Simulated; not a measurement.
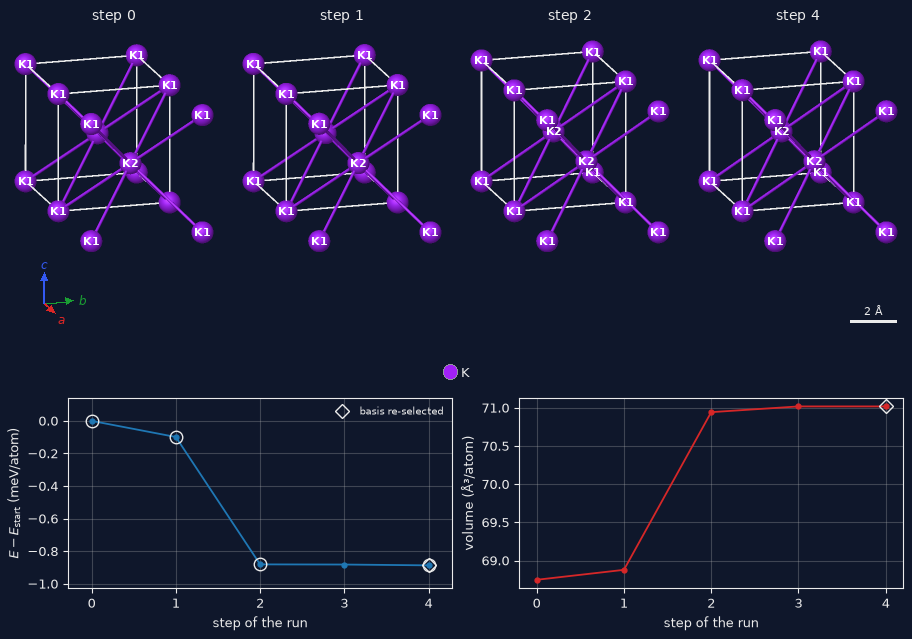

Frames of a relaxation of a crystal of K (set up in I4/mmm), marked on the history of the run. A ball-and-stick model of the cell of the calculation, repeated 2 × 1 × 1 with one cell outlined, seen slightly off an axis.

Case: biaxial strain in the a-b plane of -3.0 %; c and atoms relaxed.

All numbers below come from DFT PBEsol, scalar-relativistic, plane waves, PAW. Settings: plane-wave cutoff 420 eV; k-point mesh 10 × 10 × 10; occupations gaussian; smearing width 0.1 eV; no spin polarisation; cell relaxed at fixed a, b, gamma; force threshold 0.008 eV/Å; at most 40 steps.

**Describe the path.**

The atoms keep their places relative to the cell (all moves are under 0.005 Å). The drawn cell changes as follows: a = b unchanged at 5.079 Å, c 5.330 → 5.506 Å (+3.3 %); the volume changes by +3.3 %. Among the contacts that change: K1–K2 4.472 → 4.525 Å. The space group stays I4/mmm (No. 139). After 3 accepted moves (4 points after the start) the energy has fallen by 0.9 meV per atom. All forces vanish by symmetry, so only the cell relaxes. The pressure goes from 0.12 to −0.01 GPa. The SCF was repeated once at an unchanged geometry on a basis and grid sized afresh for the cell, which shifted the energy by less than 0.05 meV per atom at most. Energy changes below include the shifts from bases selected anew. From step 0 to 1: volume +0.2 %, energy −0.1 meV per atom. From step 1 to 2: volume +3.0 %, energy −0.8 meV per atom. From step 2 to 4: volume +0.1 %, energy 0.0 meV per atom.

Run time: the PBEsol cell relaxation behind this (2 atoms in its input) took 64 s of wall time on one thread of Arm Neoverse V1, with a peak memory of 0.53 GiB. The command was `dft run input.yaml --threads 1 --pin off --max-ram 2560MiB --backend cpu --events-out ev --progress --plain --runs-dir out`. The host was shared, and the program was a development build.
